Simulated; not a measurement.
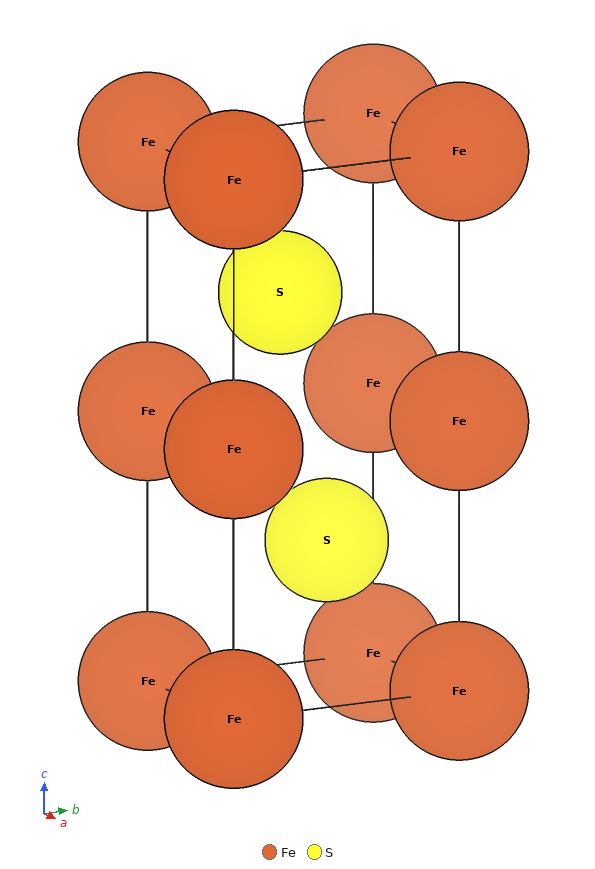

Crystal structure, spheres-only style, seen slightly off an axis. Atoms at the boundary of the conventional unit cell (the box) are drawn once for each face, edge or corner they touch.

**Determine the stoichiometry.**

FeS. The cell holds 2 Fe, 2 S, counting shared atoms by their share.

**What kind of lattice is this?**

Primitive hexagonal.

**State the space group and its number.**

P6_3/mmc (No. 194), with Fe on 2a and S on 2c.

**Which textbook structure type do you recognise?**

Nickel arsenide (NiAs) type.

The cell started as a structure as deposited in the Crystallography Open Database. Earlier steps of the study may have refined or changed the cell and positions. The program was used for an electronic-structure calculation on it.

At this level of theory the cell isn't at rest (stretched, at -4 GPa), so its distances can differ from those at equilibrium, the more so the softer the solid.

Timing: the PBE single point behind this (4 atoms in its input) took 5 s on one thread of Arm Neoverse V2. Command: `dft run input.yaml --threads 1 --pin off --max-ram 2560MiB --backend cpu --events-out ev --progress --plain --runs-dir out`. The host was shared, and the program was a development build.
